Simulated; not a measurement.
**Run report: Cu, geometry relaxation (part 1 of 2)**

System: Cu (1 atom in the cell).
Method: DFT LDA, scalar-relativistic, plane waves, PAW, no spin polarisation.

The structure derives from a Materials Project entry.

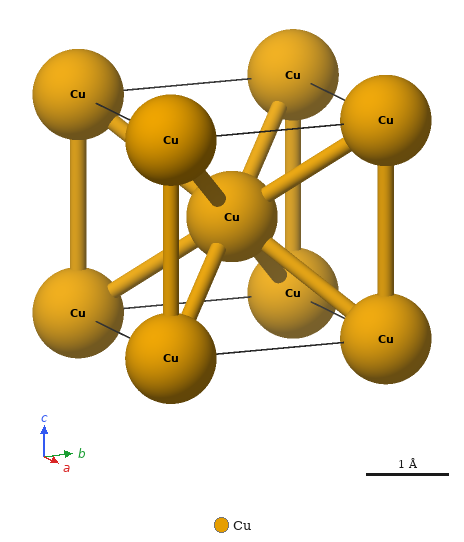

Figure 1. The starting structure (ball-and-stick view of the cell 2 times as large as that of the calculation, set on its symmetry axes, seen slightly off an axis).

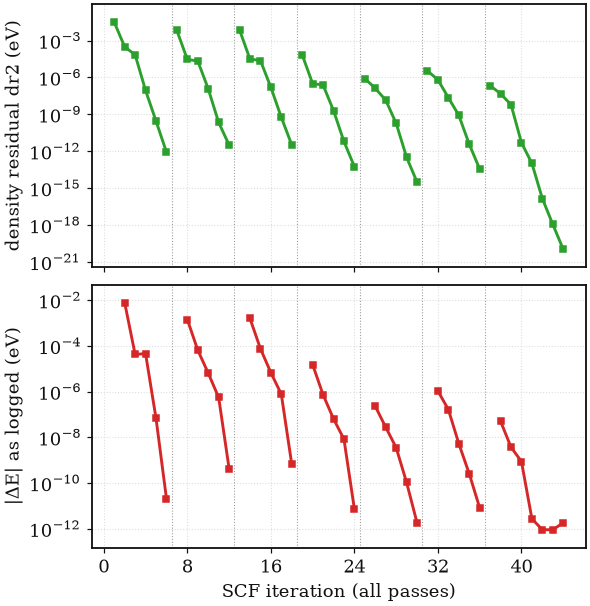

Figure 2. Convergence of the self-consistent field: density residual dr2 and size of the energy change against the SCF iteration. The dotted lines part the SCF passes of the relaxation: geometry steps, rejected trials and re-solves on a re-selected basis. The 7 passes take 6 to 8 iterations each, 44 in all.

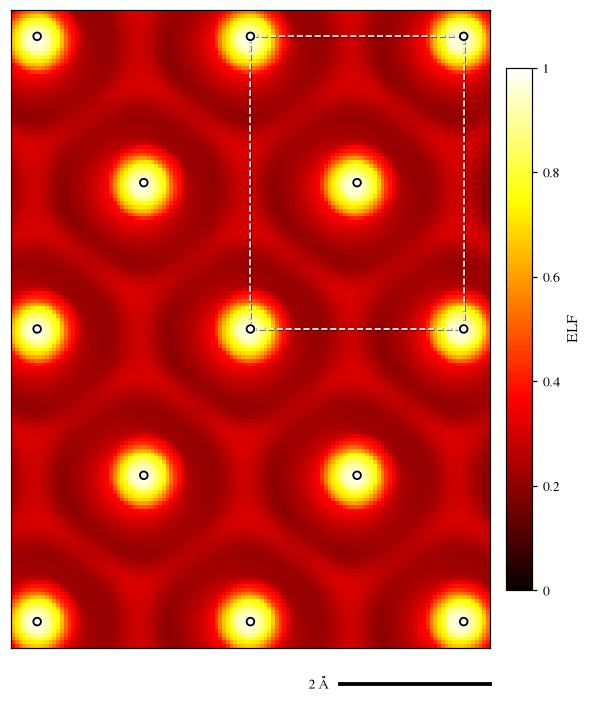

Figure 3. ELF on the (011) plane of the conventional cell. Circles mark the nuclei in the plane (Cu). The plane passes through Cu nuclei. Cu–Cu (2.42 Å): the ELF is about 0.20 at the midpoint; no shared electron pair. The strong features right at Cu lie inside the PAW spheres (semicore, d or f shells) and say nothing about bonding. The fields are those of the smooth PAW valence density.

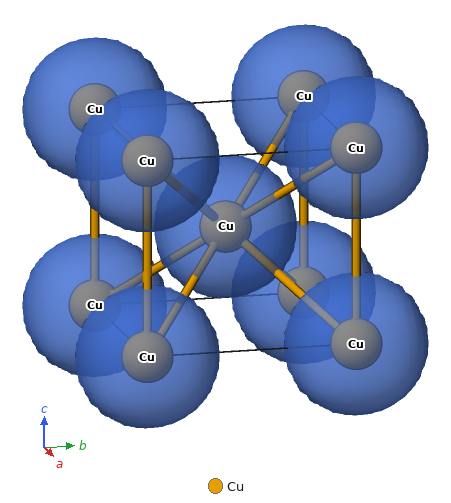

Figure 4. Isosurface of the valence charge density (pseudo) at 0.5 e/Å³ (blue), seen slightly off an axis. Sticks mark near contacts. The outline is the cell set on symmetry axes. At this value the density breaks into separate islands; it holds about 90 % of the electrons treated as valence (semicore included). It is pinched off along the Cu–Cu (2.42 Å) and Cu–Cu (2.68 Å) contacts. On the grid the lowest density along these lines, outside the cores, is 0.33 e/Å³ (Cu–Cu, 2.42 Å) and 0.25 e/Å³ (Cu–Cu, 2.68 Å).

The input that produced these results follows, with the program's output.

The input:
```yaml
crystal:
  lattice:
    - [-1.44279332, 1.44279332, 1.37608145]
    - [1.44279332, -1.44279332, 1.37608145]
    - [1.44279332, 1.44279332, -1.37608145]
  atoms:
    - { symbol: Cu, position: [0.0, 0.0, 0.0] }
basis:
  ecutwfc: 420
kpoints:
  mp_grid: { grid: [20, 20, 20] }
hamiltonian:
  xc: lda
scf:
  occupations: { method: gaussian, width: 0.1 }
output:
  forces: true
  stress: true
  eigenvalues: true
  write_density: true
  write_potential: true
  elf: true
  volumetric_format: npy
relax:
  adjacent_minimum: "off"
  f_tol: 0.005
  max_steps: 80
  cell: { stress_tol: 0.05 }
```

Run as:
```bash
dft run input.yaml --threads 1 --pin off --max-ram 3072MiB --backend cpu --events-out ev --progress --plain --runs-dir out
```

Output:
```
Engine: dft, x86_64-unknown-linux-gnu
Pseudopotentials: kind: paw
Pseudopotential: Cu, paw, valence charge 19, recommended cutoff 420 eV (normal), Cu.paw
Functional definition: SPW92
  exchange = slater_x
  correlation = pw_c
Crystal: 1 atoms, lattice volume = 11.458 Å³
Basis set: ecut = 420 eV, 225 PW (Γ)
Bands: 14, of which v1, the nominal top of the filled ones, is band 10 counted from 1 (9 counted from 0)
Symmetry: 16 space group operations
Space group: I4/mmm (ITA 139), of the structure as read, at distance tolerance 2.3e-5 Å
k-points: 641 of 8000
Non-local potential: Cu, projectors of the file, l = 0: 3, l = 1: 2, l = 2: 3, l = 3: 1
PAW form: soft (Blöchl's): semilocal exchange-correlation on the pseudo side does not see the compensation charge
PAW frozen core: Cu, regenerated for the run's functional, and the local potential with it (the file was generated under x = pbe(κ = 0.804, μ = 0.2195149727645171), c = pbe(β = 0.06672455060314922))
PAW one-centre angular grid: Cu, 590 points (default); XC on 64 Gauss nodes
Initial density: superposition of atomic densities (neutral atoms: chi_scale 0, normalization atom), corrected by the library's trained network
Initial wavefunctions: pseudopotential atomic-orbital guess
Functional: x = slater, c = lda
SCF iter   1: F=—  HF=-6555.674416 eV  |F-HF|=—  |Δ(HF+E_count)|=         —  Δρ=2.45e-2  dr2=3.09e-2  ethr=1.77e-3  ⟨swp⟩=5.4  Hψ=45057  notcnv=0
preconditioner: auto → none  [metal: Δε(μ)=0.029 eV  Ē_g=17.491 eV  σ=0.100 eV  W_gap=0.16  n_scr=0 (ndim 8)  ℏωp=36.4 eV  f_vac=0.000  D(μ)=0.42/eV (n_scr^D=0)]
SCF iter   2: F=—  HF=-6555.666619 eV  |F-HF|=—  |Δ(HF+E_count)|=   7.80e-3  Δρ=1.87e-3  dr2=3.11e-4  ethr=1.63e-4  ⟨swp⟩=2.7  Hψ=19625  notcnv=0  defer=258
SCF iter   3: F=—  HF=-6555.666576 eV  |F-HF|=—  |Δ(HF+E_count)|=   4.22e-5  Δρ=1.51e-3  dr2=6.96e-5  ethr=1.64e-6  ⟨swp⟩=2.3  Hψ=13387  notcnv=0  defer=258
SCF iter   4: F=—  HF=-6555.666623 eV  |F-HF|=—  |Δ(HF+E_count)|=   4.63e-5  Δρ=3.40e-5  dr2=8.87e-8  ethr=3.66e-7  ⟨swp⟩=1.0  Hψ=8729  notcnv=0  defer=258
iter 5 did not close the SCF: its close was put off for the readings that it lacked (scf_convergence_deferred on its scf_iter line)
SCF iter   5: F=-6555.666623 eV  HF=-6555.666623 eV  |F-HF|=7.09e-11  |Δ(HF+E_count)|=   6.84e-8  Δρ=3.47e-6  dr2=2.87e-10  ethr=4.67e-10  ⟨swp⟩=2.0  Hψ=14814  notcnv=0  defer=258
SCF iter   6: F=-6555.666623 eV  HF=-6555.666623 eV  |F-HF|=5.46e-12  |Δ(HF+E_count)|=  2.09e-11  Δρ=1.52e-7  dr2=8.55e-13  ethr=1.51e-12  ⟨swp⟩=5.4  Hψ=45601  notcnv=0
SCF 1 converged in 6 iterations: F = -6555.666623 eV  dr2 = 8.55e-13
  greatest PAW one-centre occupation: 1.000 electrons in one spin orbital (limit 2), on the Cu atom at site 0 (counted from 0), in its partial waves of l = 0
relax step   1: F+E_penalty+E_count = -6555.66662278 eV  Δ(F+E_penalty+E_count) = +0.000e0 eV  max|allowed force component| = 0.000e0 eV/Å  Δτ_max = 0.0000 Å  P = -7.831 GPa  Ω = 11.458 Å³  (6 SCF iters, dr2 threshold 1.00e-7 eV, accepted)
Crystal: 1 atoms, lattice volume = 11.187 Å³
Basis set: ecut = 420 eV, 209 PW (Γ)
Initial density: handed on by an earlier stage of this run
Initial wavefunctions: those handed on with the density
iter 1 solved again at ethr=3.52e-5 eV; its pass at ethr=3.10e-3 eV (dr2=6.68e-3 eV) is discarded
SCF iter   1: F=—  HF=-6555.678564 eV  |F-HF|=—  |Δ(HF+E_count)|=         —  Δρ=9.66e-3  dr2=6.61e-3  ethr=3.52e-5  ⟨swp⟩=1.0  Hψ=57729  notcnv=0
preconditioner: auto → none  [metal: Δε(μ)=0.029 eV  Ē_g=17.831 eV  σ=0.100 eV  W_gap=0.16  n_scr=0 (ndim 8)  ℏωp=36.8 eV  f_vac=0.000  D(μ)=0.41/eV (n_scr^D=0)]
SCF iter   2: F=—  HF=-6555.677138 eV  |F-HF|=—  |Δ(HF+E_count)|=   1.43e-3  Δρ=7.56e-4  dr2=2.90e-5  ethr=3.48e-5  ⟨swp⟩=2.2  Hψ=12439  notcnv=0
SCF iter   3: F=—  HF=-6555.677072 eV  |F-HF|=—  |Δ(HF+E_count)|=   6.55e-5  Δρ=4.89e-4  dr2=2.18e-5  ethr=1.53e-7  ⟨swp⟩=2.0  Hψ=15068  notcnv=0
SCF iter   4: F=—  HF=-6555.677066 eV  |F-HF|=—  |Δ(HF+E_count)|=   6.47e-6  Δρ=7.37e-5  dr2=1.20e-7  ethr=1.15e-7  ⟨swp⟩=2.0  Hψ=11960  notcnv=0
iter 5 did not close the SCF: its close was put off for the readings that it lacked (scf_convergence_deferred on its scf_iter line)
SCF iter   5: F=-6555.677067 eV  HF=-6555.677067 eV  |F-HF|=2.82e-10  |Δ(HF+E_count)|=   5.59e-7  Δρ=2.69e-6  dr2=2.19e-10  ethr=6.31e-10  ⟨swp⟩=2.0  Hψ=15080  notcnv=0
SCF iter   6: F=-6555.677067 eV  HF=-6555.677067 eV  |F-HF|=9.09e-13  |Δ(HF+E_count)|=  4.31e-10  Δρ=2.19e-7  dr2=3.23e-12  ethr=1.15e-12  ⟨swp⟩=4.0  Hψ=42242  notcnv=0
SCF 2 converged in 6 iterations: F = -6555.677067 eV  dr2 = 3.23e-12
relax step   2: F+E_penalty+E_count = -6555.67706650 eV  Δ(F+E_penalty+E_count) = -1.044e-2 eV  max|allowed force component| = 0.000e0 eV/Å  Δτ_max = 0.0000 Å  P = -4.089 GPa  Ω = 11.187 Å³  energy of the carried Pulay correction = +1.861e-4 eV  (6 SCF iters, accepted)
Crystal: 1 atoms, lattice volume = 10.903 Å³
iter 1 solved again at ethr=3.88e-5 eV; its pass at ethr=3.10e-3 eV (dr2=7.37e-3 eV) is discarded
SCF iter   1: F=—  HF=-6555.682342 eV  |F-HF|=—  |Δ(HF+E_count)|=         —  Δρ=1.03e-2  dr2=7.28e-3  ethr=3.88e-5  ⟨swp⟩=1.0  Hψ=58117  notcnv=0
preconditioner: auto → none  [metal: Δε(μ)=0.045 eV  Ē_g=18.145 eV  σ=0.100 eV  W_gap=0.25  n_scr=0 (ndim 8)  ℏωp=37.3 eV  f_vac=0.000  D(μ)=0.39/eV (n_scr^D=0)]
SCF iter   2: F=—  HF=-6555.680750 eV  |F-HF|=—  |Δ(HF+E_count)|=   1.59e-3  Δρ=8.33e-4  dr2=3.09e-5  ethr=3.83e-5  ⟨swp⟩=2.2  Hψ=12355  notcnv=0
SCF iter   3: F=—  HF=-6555.680674 eV  |F-HF|=—  |Δ(HF+E_count)|=   7.60e-5  Δρ=5.20e-4  dr2=2.38e-5  ethr=1.62e-7  ⟨swp⟩=2.0  Hψ=15080  notcnv=0
SCF iter   4: F=—  HF=-6555.680667 eV  |F-HF|=—  |Δ(HF+E_count)|=   6.77e-6  Δρ=8.51e-5  dr2=1.58e-7  ethr=1.25e-7  ⟨swp⟩=2.0  Hψ=12178  notcnv=0
iter 5 did not close the SCF: its close was put off for the readings that it lacked (scf_convergence_deferred on its scf_iter line)
SCF iter   5: F=-6555.680668 eV  HF=-6555.680668 eV  |F-HF|=5.69e-10  |Δ(HF+E_count)|=   7.72e-7  Δρ=4.48e-6  dr2=5.74e-10  ethr=8.33e-10  ⟨swp⟩=2.0  Hψ=15081  notcnv=0
SCF iter   6: F=-6555.680668 eV  HF=-6555.680668 eV  |F-HF|=9.09e-13  |Δ(HF+E_count)|=  6.68e-10  Δρ=2.18e-7  dr2=3.30e-12  ethr=3.02e-12  ⟨swp⟩=4.0  Hψ=43010  notcnv=0
SCF 3 converged in 6 iterations: F = -6555.680668 eV  dr2 = 3.30e-12
relax step   3: F+E_penalty+E_count = -6555.68066759 eV  Δ(F+E_penalty+E_count) = -3.601e-3 eV  max|allowed force component| = 0.000e0 eV/Å  Δτ_max = 0.0000 Å  P = +0.472 GPa  Ω = 10.903 Å³  energy of the carried Pulay correction = +3.853e-4 eV  (6 SCF iters, accepted)
Crystal: 1 atoms, lattice volume = 10.930 Å³
iter 1 solved again at ethr=3.66e-7 eV; its pass at ethr=3.10e-3 eV (dr2=6.96e-5 eV) is discarded
SCF iter   1: F=—  HF=-6555.680718 eV  |F-HF|=—  |Δ(HF+E_count)|=         —  Δρ=9.98e-4  dr2=6.91e-5  ethr=3.66e-7  ⟨swp⟩=2.4  Hψ=56431  notcnv=0
preconditioner: auto → none  [metal: Δε(μ)=0.017 eV  Ē_g=18.179 eV  σ=0.100 eV  W_gap=0.09  n_scr=0 (ndim 8)  ℏωp=37.3 eV  f_vac=0.000  D(μ)=0.41/eV (n_scr^D=0)]
SCF iter   2: F=—  HF=-6555.680703 eV  |F-HF|=—  |Δ(HF+E_count)|=   1.52e-5  Δρ=9.04e-5  dr2=3.18e-7  ethr=3.64e-7  ⟨swp⟩=2.4  Hψ=12534  notcnv=0
SCF iter   3: F=—  HF=-6555.680702 eV  |F-HF|=—  |Δ(HF+E_count)|=   7.30e-7  Δρ=5.30e-5  dr2=2.44e-7  ethr=1.67e-9  ⟨swp⟩=2.0  Hψ=15079  notcnv=0
iter 4 did not close the SCF: its close was put off for the readings that it lacked (scf_convergence_deferred on its scf_iter line)
SCF iter   4: F=-6555.680702 eV  HF=-6555.680702 eV  |F-HF|=6.01e-9  |Δ(HF+E_count)|=   6.46e-8  Δρ=9.32e-6  dr2=2.03e-9  ethr=1.28e-9  ⟨swp⟩=2.0  Hψ=12156  notcnv=0
iter 5 did not close the SCF: its close was put off for the readings that it lacked (scf_convergence_deferred on its scf_iter line)
SCF iter   5: F=-6555.680702 eV  HF=-6555.680702 eV  |F-HF|=9.09e-13  |Δ(HF+E_count)|=   8.33e-9  Δρ=3.04e-7  dr2=6.24e-12  ethr=1.07e-11  ⟨swp⟩=2.0  Hψ=15079  notcnv=0
SCF iter   6: F=-6555.680702 eV  HF=-6555.680702 eV  |F-HF|=1.82e-12  |Δ(HF+E_count)|=  7.28e-12  Δρ=2.78e-8  dr2=5.58e-14  ethr=1.00e-12  ⟨swp⟩=4.0  Hψ=36864  notcnv=0
SCF 4 converged in 6 iterations: F = -6555.680702 eV  dr2 = 5.58e-14
relax step   4: F+E_penalty+E_count = -6555.68070198 eV  Δ(F+E_penalty+E_count) = -3.439e-5 eV  max|allowed force component| = 0.000e0 eV/Å  Δτ_max = 0.0000 Å  P = +0.012 GPa  Ω = 10.930 Å³  energy of the carried Pulay correction = +3.661e-4 eV  (6 SCF iters, accepted)
Crystal: 1 atoms, lattice volume = 10.931 Å³
iter 1 solved again at ethr=9.86e-9 eV; its pass at ethr=3.10e-3 eV (dr2=1.87e-6 eV) is discarded
```

Time and hardware: a run of the LDA cell relaxation behind this took 40 s (wall time) on one thread of Intel Xeon Platinum 8488C (Sapphire Rapids), with a peak memory of 0.47 GiB. The host was shared, and the program was a development build.
